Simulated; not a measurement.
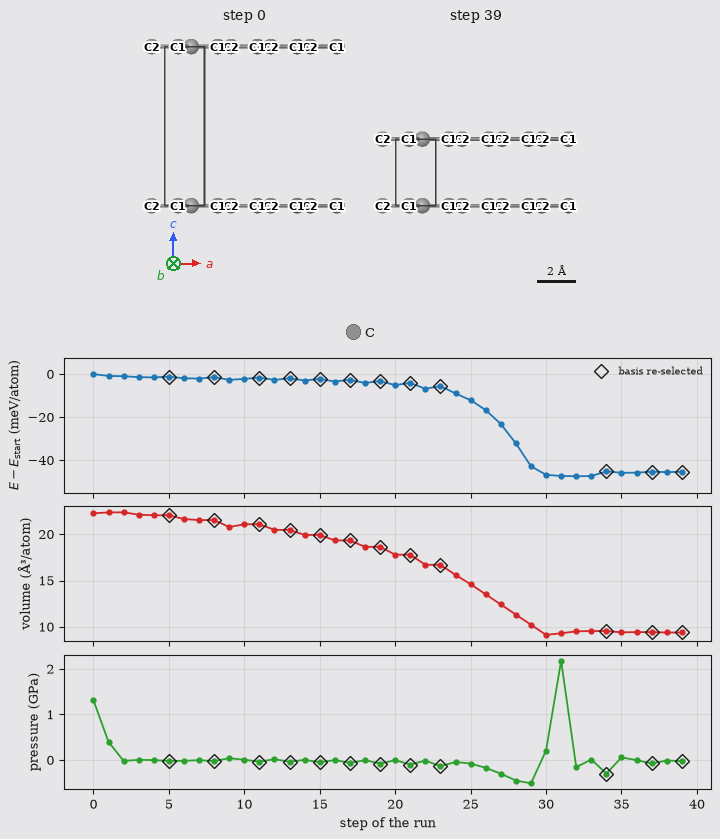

First and last geometry of a relaxation of solid C (set up in P6/mmm), with the history of the run. The picture is a ball-and-stick view of the cell of the calculation, repeated 4 × 1 × 1 with one cell outlined, seen along the b axis.

Theory: DFT PBE+D3(BJ), scalar-relativistic, plane waves, PAW.

The input:
```yaml
crystal:
  lattice:
    - [2.4561701622, 0.0, 0.0]
    - [-1.2280850811, 2.1271057565, 0.0]
    - [0.0, 0.0, 8.52380336]
  atoms:
    - { symbol: C, position: [0.33333333, 0.66666667, 0.0] }
    - { symbol: C, position: [0.66666667, 0.33333333, 0.0] }
basis:
  ecutwfc: 420
kpoints:
  mp_grid: { grid: [18, 18, 6] }
hamiltonian:
  xc: pbe
  dispersion: d3bj
scf:
  occupations: { method: gaussian, width: 0.1 }
output:
  forces: true
  stress: true
  eigenvalues: true
  write_density: true
  write_potential: true
  elf: true
  volumetric_format: npy
relax:
  adjacent_minimum: "off"
  f_tol: 0.005
  max_steps: 80
  cell: { stress_tol: 0.05 }
```

Run as
```bash
dft run input.yaml --threads 4 --pin off --max-ram 8192MiB --backend cpu --events-out ev --progress --plain --runs-dir out
```

Did the run converge, and what did it change?

Answer. It converged. No atom moves by more than 0.005 Å relative to the cell. The volume changes by −57.9 %, with a = b 2.456 → 2.465 Å (+0.3 %), c 8.524 → 3.567 Å (−58.1 %). Near-neighbour distances that change, for instance: C1–C2 1.418 → 1.423 Å. The space group stays P6/mmm (No. 191). After 27 accepted moves (39 points after the start) the energy has fallen by 45.4 meV per atom. All forces vanish by symmetry, so only the cell relaxes. The pressure goes from 1.31 to −0.02 GPa. At 12 points the geometry stayed and the basis and grid were re-selected for the new cell (energy shift of 2.2 meV per atom at most each time). Cost: 58 s on 4 threads of Arm Neoverse N1, with other jobs on the host, peak memory 0.42 GiB.
